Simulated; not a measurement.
Input of the run:

```yaml
crystal:
  lattice:
    - [2.5036582226, 0.0, 0.0]
    - [-1.2518291113, 2.1682316232, 0.0]
    - [0.0, 0.0, 24.57558927]
  atoms:
    - { symbol: Cu, position: [0.3333333333, 0.6666666667, 0.71038558] }
    - { symbol: Cu, position: [0.6666666667, 0.3333333333, 0.54200914] }
    - { symbol: Cu, position: [0.0, 0.0, 0.62623555] }
    - { symbol: Cu, position: [0.3333333333, 0.6666666667, 0.45799086] }
    - { symbol: Cu, position: [0.6666666667, 0.3333333333, 0.28961442] }
    - { symbol: Cu, position: [0.0, 0.0, 0.37376445] }
kpoints:
  mp_grid: { grid: [12, 12, 2] }
  band_path:
    path:
      - [0.0, 0.0, 0.0]
      - [0.5, 0.0, 0.0]
      - [0.3333333333, 0.3333333333, 0.0]
      - [0.0, 0.0, 0.0]
      - [0.0, 0.0, 0.5]
      - [0.5, 0.0, 0.5]
      - [0.3333333333, 0.3333333333, 0.5]
      - [0.0, 0.0, 0.5]
    npoints: 8
scf:
  occupations: { method: fermi_dirac, width: 0.05 }
hamiltonian:
  xc: r2scan
  pseudopotentials: { kind: all_electron, lapw: { basis_error: 0.002 } }
output:
  forces: true
  stress: true
  eigenvalues: true
```

System: a slab of Cu, 6 atoms in the cell.

Method: r2SCAN, all-electron LAPW, no spin polarisation, no spin-orbit coupling, 12×12×2 k mesh, Fermi-Dirac smearing of 0.05 eV.

What does the calculation give for the electronic structure? The path is Γ–M–K–Γ.

A metal: 7 bands cross the Fermi level along this path. Bands cross the Fermi level on every line of the path. At K the nearest levels lie 1.85 eV below and 3.65 eV above the Fermi level.

Bands are joined in order of energy, so crossings between the computed points show as kinks or gaps.

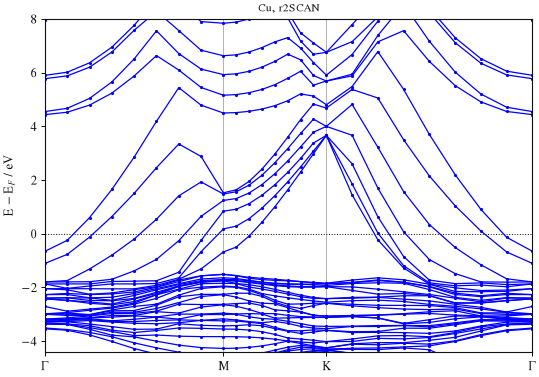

Band structure. Energies are counted from the Fermi level.

Time and hardware: the r2SCAN band structure behind this (6 atoms in its input) took 42 s of wall time on 4 threads of AMD EPYC 7R43 (Zen 3), with a peak memory of 1.2 GiB. Command: `dft run input.yaml --threads 4 --pin off --max-ram 12288MiB --backend cpu --events-out ev --progress --plain --runs-dir out`. The host was shared, so the time is rough. The program was a development build.
